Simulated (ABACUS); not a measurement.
## Geometry relaxation, with input and output: KCl (part 2 of 2)

The same run, continued: KCl (Fm-3m, 2 atoms in the cell); Kohn-Sham DFT of a periodic cell, revTPSS, SG15 ONCV 1.2 PBE, no spin polarisation (ABACUS 3.10.1); cutoff 1170.09 eV, 4×4×4 k-mesh, fermi-dirac of 0.05 eV. The structure derives from an entry of the Crystallography Open Database.

Geometry of the input (Å; fractional positions):
```
0.0000  3.1465  3.1465
3.1465  0.0000  3.1465
3.1465  3.1465  0.0000
K  0.0000  0.0000  0.0000
Cl 0.5000  0.5000  0.5000
```

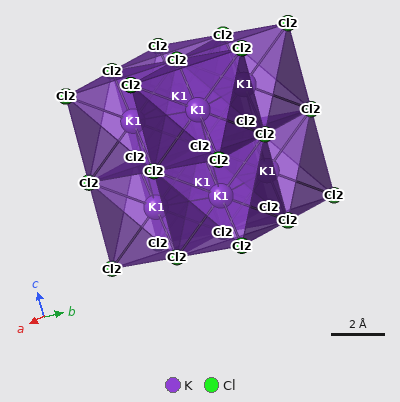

Fig. 1: The geometry at step 1 of the log (polyhedral view of the cell of the calculation, seen slightly off an axis; polyhedra are completed across the faces of the cell; atoms are numbered from 1 in the order of the input).

Output, continued
```
----------------------------------------------------------
 E_KohnSham     -87.1539490209       -1185.7903098851
 E_Harris       -87.6675346699       -1192.7780011227
 E_Fermi        0.2412705969         3.2826548782
----------------------------------------------------------

 PW ALGORITHM --------------- ION=   1  ELEC=   2--------------------------------

 Density error is 0.0118212151386
                          Error Threshold = 0.00110852855733
----------------------------------------------------------
     Energy           Rydberg                 eV
----------------------------------------------------------
 E_KohnSham     -87.2310215917       -1186.8389360084
 E_Harris       -87.0337299142       -1184.1546450257
 E_Fermi        0.1111168963         1.5118229340
----------------------------------------------------------

 PW ALGORITHM --------------- ION=   1  ELEC=   3--------------------------------

 Density error is 0.00184786405841
                          Error Threshold = 7.38825946163e-05
----------------------------------------------------------
     Energy           Rydberg                 eV
----------------------------------------------------------
 E_KohnSham     -87.2353772564       -1186.8981978663
 E_Harris       -87.1015483705       -1185.0773624611
 E_Fermi        0.1240676694         1.6880272420
----------------------------------------------------------

 PW ALGORITHM --------------- ION=   1  ELEC=   4--------------------------------

 Density error is 6.66627239784e-05
                          Error Threshold = 1.15491503651e-05
----------------------------------------------------------
     Energy           Rydberg                 eV
----------------------------------------------------------
 E_KohnSham     -87.2356529592       -1186.9019489956
 E_Harris       -87.2455972177       -1187.0372475743
 E_Fermi        0.1325233479         1.8030726492
----------------------------------------------------------

 PW ALGORITHM --------------- ION=   1  ELEC=   5--------------------------------

 Density error is 3.77216189836e-06
                          Error Threshold = 4.16642024865e-07
----------------------------------------------------------
     Energy           Rydberg                 eV
----------------------------------------------------------
 E_KohnSham     -87.2356977651       -1186.9025586108
 E_Harris       -87.2385577974       -1186.9414713464
 E_Fermi        0.1339782205         1.8228672069
----------------------------------------------------------

 PW ALGORITHM --------------- ION=   1  ELEC=   6--------------------------------

 Density error is 2.33421690699e-07
                          Error Threshold = 2.35760118647e-08
----------------------------------------------------------
     Energy           Rydberg                 eV
----------------------------------------------------------
 E_KohnSham     -87.2357042631       -1186.9026470210
 E_Harris       -87.2330722806       -1186.8668370624
 E_Fermi        0.1342395009         1.8264221092
----------------------------------------------------------

 PW ALGORITHM --------------- ION=   1  ELEC=   7--------------------------------

 Density error is 5.21364571092e-08
                          Error Threshold = 1.45888556687e-09
----------------------------------------------------------
     Energy           Rydberg                 eV
----------------------------------------------------------
 E_KohnSham     -87.2357047850       -1186.9026541221
 E_Harris       -87.2358798583       -1186.9050361165
 E_Fermi        0.1344380767         1.8291238711
----------------------------------------------------------

 PW ALGORITHM --------------- ION=   1  ELEC=   8--------------------------------

 Density error is 6.2177308542e-10
                          Error Threshold = 3.25852856932e-10
----------------------------------------------------------
     Energy           Rydberg                 eV
----------------------------------------------------------
 E_KohnSham     -87.2357049112       -1186.9026558393
 E_KS(sigma->0) -87.2357049112       -1186.9026558393
 E_Harris       -87.2356604229       -1186.9020505446
 E_band         -10.2094966758       -138.9073285030
 E_one_elec     -32.4456897665       -441.4462563652
 E_Hartree      20.6742281340        281.2873043749
 E_xc           -14.4928676842       -197.1855808648
 E_Ewald        -60.9713755946       -829.5581229842
 E_entropy(-TS) -0.0000000000        -0.0000000000
 E_descf        0.0000000000         0.0000000000
 E_exx          0.0000000000         0.0000000000
 E_Fermi        0.1344447269         1.8292143523
----------------------------------------------------------

 charge density convergence is achieved
 final etot is -1186.9026558 eV
 EFERMI = 1.8292143523 eV

 STATE ENERGY(eV) AND OCCUPATIONS    NSPIN == 1
 1/2 kpoint (Cartesian) = 0.0000 0.0000 0.0000 (5961 pws)
       1       -27.1920      0.0312500
       2       -11.8084      0.0312500
       3       -10.2594      0.0312500
       4       -10.2594      0.0312500
       5       -10.2594      0.0312500
       6       0.520502      0.0312500
       7       0.520502      0.0312500
       8       0.520502      0.0312500
       9        5.98823    2.34474e-38
      10        9.33426    2.02673e-67
      11        9.33426    2.02673e-67
      12        9.33426    2.02673e-67

 2/2 kpoint (Cartesian) = 0.039279 0.039279 0.039279 (5861 pws)
       1       -27.1877       0.250000
       2       -11.8880       0.250000
       3       -10.2632       0.250000
       4       -10.2632       0.250000
       5       -10.1538       0.250000
       6     -0.0215851       0.250000
       7       0.367310       0.250000
       8       0.367310       0.250000
       9        7.20645    4.91916e-48
      10        9.04797    4.97261e-64
      11        10.0729    6.22684e-73
      12        10.0729    6.22684e-73

------------------------------------------------------------------------------------------
 TOTAL-FORCE (eV/Angstrom)
------------------------------------------------------------------------------------------
                        K1         0.0000000000         0.0000000000         0.0000000000
                       Cl1         0.0000000000         0.0000000000         0.0000000000
------------------------------------------------------------------------------------------

----------------------------------------------------------------
 TOTAL-STRESS (KBAR)
----------------------------------------------------------------
         0.3484693010         0.0000000000        -0.0000000000
         0.0000000000         0.3484693010         0.0000000000
        -0.0000000000        -0.0000000000         0.3484693010
----------------------------------------------------------------
 TOTAL-PRESSURE: 0.348469 KBAR

 --------------------------------------------
 !FINAL_ETOT_IS -1186.9026558392545212 eV
 --------------------------------------------
```

File opt.log
```
      Step          Energy          fmax
BFGS:    0    -1186.895099        0.121042
BFGS:    1    -1186.895717        0.111816
BFGS:    2    -1186.902656        0.007010
```

Standard output
```
ABACUS v3.10.1

               Atomic-orbital Based Ab-initio Computation at UStc

 dft_functional readin is: MGGA_X_REVTPSS+MGGA_C_REVTPSS
 dft_functional in pseudopot file is: PBE
 Please make sure this is what you need
 dft_functional readin is: MGGA_X_REVTPSS+MGGA_C_REVTPSS
 dft_functional in pseudopot file is: PBE
 Please make sure this is what you need

%%%%%%%%%%%%%%%%%%%%%%%%%%%%%%%%%%%%%%%%%%%%%%%%%%%%%%%%%%%%%%%%%%%%%%%%%%%%%%%%%%%%%%%%%%%%%%%%%%%%%%%%%
 Warning: the number of valence electrons in pseudopotential > 1 for K: [Ar] 4s1
 Pseudopotentials with additional electrons can yield (more) accurate outcomes, but may be less efficient.
 If you're confident that your chosen pseudopotential is appropriate, you can safely ignore this warning.
%%%%%%%%%%%%%%%%%%%%%%%%%%%%%%%%%%%%%%%%%%%%%%%%%%%%%%%%%%%%%%%%%%%%%%%%%%%%%%%%%%%%%%%%%%%%%%%%%%%%%%%%%

 UNIFORM GRID DIM        : 54 * 54 * 54
 UNIFORM GRID DIM(BIG)   : 54 * 54 * 54
func,idMGGA_X_REVTPSS 212
func,idMGGA_C_REVTPSS 241
 ---------------------------------------------------------
 Self-consistent calculations for electrons
 ---------------------------------------------------------
 SPIN    KPOINTS         PROCESSORS  THREADS
 1       8               4           4
 ---------------------------------------------------------
 Use plane wave basis
 ---------------------------------------------------------
 ELEMENT NATOM       XC
 K       1
 Cl      1
 ---------------------------------------------------------
 Initial plane wave basis and FFT box
 ---------------------------------------------------------
 -------------------------------------------
 SELF-CONSISTENT :
 -------------------------------------------
 START CHARGE      : atomic
 ITER       ETOT/eV          EDIFF/eV         DRHO         DKIN
 DA1     -1.18579031e+03   0.00000000e+00   1.7736e-01   3.0627e-01
 DA2     -1.18683894e+03  -1.04862612e+00   1.1821e-02   1.2568e-01
 DA3     -1.18689820e+03  -5.92618579e-02   1.8479e-03   1.0048e-03
 DA4     -1.18690195e+03  -3.75112928e-03   6.6663e-05   4.7605e-03
 DA5     -1.18690256e+03  -6.09615183e-04   3.7722e-06   3.6182e-04
 DA6     -1.18690265e+03  -8.84102348e-05   2.3342e-07   1.4305e-04
 DA7     -1.18690265e+03  -7.10106947e-06   5.2136e-08   4.8895e-05
 DA8     -1.18690266e+03  -1.71719019e-06   6.2177e-10   2.3025e-05
----------------------------------------------------------------
 TOTAL-STRESS (KBAR)
----------------------------------------------------------------
         0.3484693010         0.0000000000        -0.0000000000
         0.0000000000         0.3484693010         0.0000000000
        -0.0000000000        -0.0000000000         0.3484693010
----------------------------------------------------------------
 TOTAL-PRESSURE: 0.348469 KBAR
```

Trajectory as extended XYZ (Å, eV, eV/Å), 3 frames, from step=0 to step=2
```
2
Lattice="0.0000 3.1465 3.1465 3.1465 0.0000 3.1465 3.1465 3.1465 0.0000" Properties=species:S:1:pos:R:3:forces:R:3 step=0 energy=-1186.89510 pressure_GPa=0.62
K     0.0000    0.0000    0.0000    0.0000   0.0000   0.0000
Cl    3.1465    3.1465    3.1465    0.0000   0.0000   0.0000
2
Lattice="-0.0000 3.1492 3.1492 3.1492 -0.0000 3.1492 3.1492 3.1492 -0.0000" Properties=species:S:1:pos:R:3:forces:R:3 step=1 energy=-1186.89572 pressure_GPa=0.57
K     0.0000    0.0000    0.0000    0.0000   0.0000   0.0000
Cl    3.1492    3.1492    3.1492    0.0000   0.0000   0.0000
2
Lattice="0.0000 3.1824 3.1824 3.1824 0.0000 3.1824 3.1824 3.1824 0.0000" Properties=species:S:1:pos:R:3:forces:R:3 step=2 energy=-1186.90266 pressure_GPa=0.03
K     0.0000    0.0000    0.0000    0.0000   0.0000   0.0000
Cl    3.1824    3.1824    3.1824    0.0000   0.0000   0.0000
```

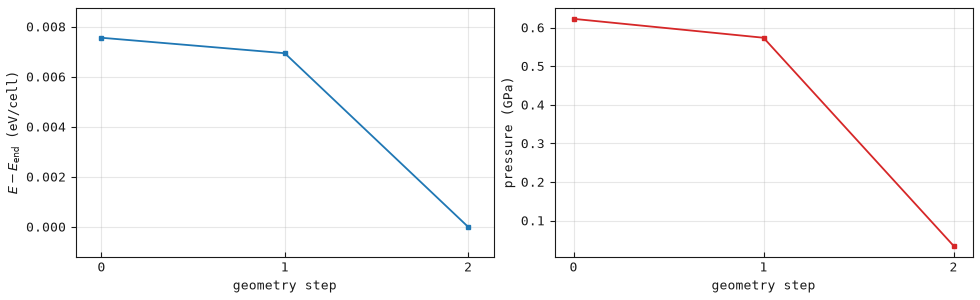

Fig. 2: Progress of the relaxation, step by step (steps are counted from 0).

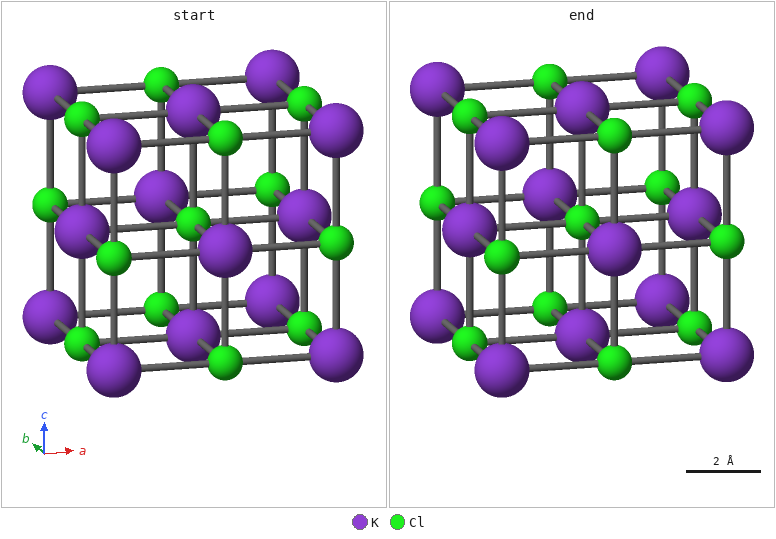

Fig. 3: Before (left) and after (right) the relaxation, at one scale (ball-and-stick view of the cell 4 times as large as that of the calculation, set on its symmetry axes, seen slightly off an axis). Over 2 geometry steps the energy falls by 7.6 meV per cell of the calculation. All forces vanish by symmetry, so only the cell relaxes. Pressure: 0.62 GPa at the start and 0.03 GPa at the end. The atoms keep their places relative to the cell (all moves are under 0.005 Å). The volume changes by +3.5 %, with a = b = c 6.293 → 6.365 Å (+1.1 %). Among the contacts that change: K1–Cl2 3.146 → 3.182 Å. The space group stays Fm-3m (No. 225). (Atoms are counted from 1 in the order of the input.)

Results in brief

| quantity | value |
| --- | --- |
| outcome | converged |
| space group (tolerance 0.01 Å) | Fm-3m (225) |
| electrons treated | 16 |
| free energy | −1186.9027 eV |
| Fermi energy | 1.829 eV |
| gap on the k-point mesh | 5.47 eV |
| pressure | 0.03 GPa |
| final volume | 64.46 Å³ |
| largest force (length of the vector) at the end | under 0.001 eV/Å |
| final cell | a = 4.501 Å, b = 4.501 Å, c = 4.501 Å, α = 60.00°, β = 60.00°, γ = 60.00° |
| hardware | 4 threads of Intel Xeon @ 2.50GHz (Skylake/Cascade Lake), 16 GiB of memory available, shared host |
